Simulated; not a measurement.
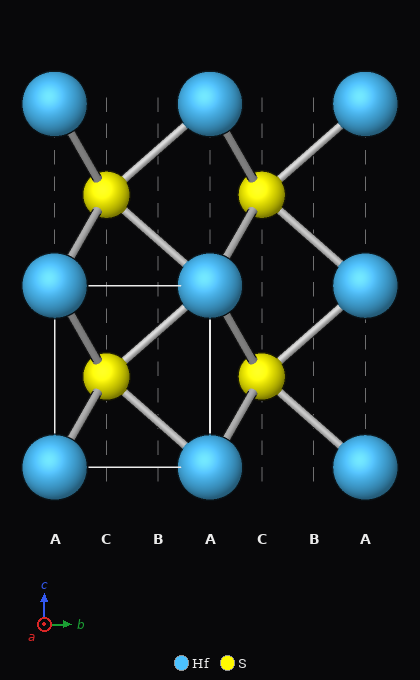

The picture looks along a close-packed row of the hexagonal mesh; c points upwards. The dashed lines mark the three columns A (0, 0), B (1/3, 2/3) and C (2/3, 1/3). The sequence starts with the first layer at or above the cell's origin.

System HfS (space group P-6m2, No. 187); source of the atomic positions: the input geometry of an electronic-structure calculation (not necessarily at equilibrium).

### Read off the stacking sequence over one period.

Hf(A) – S(C) (two layers in 3.43 Å).

The PBE single point behind this (18 atoms in its input) took 3.8 s (wall time) on 4 threads of Arm Neoverse V1, with a peak memory of 0.8 GiB. The host was shared, and the program was a development build.
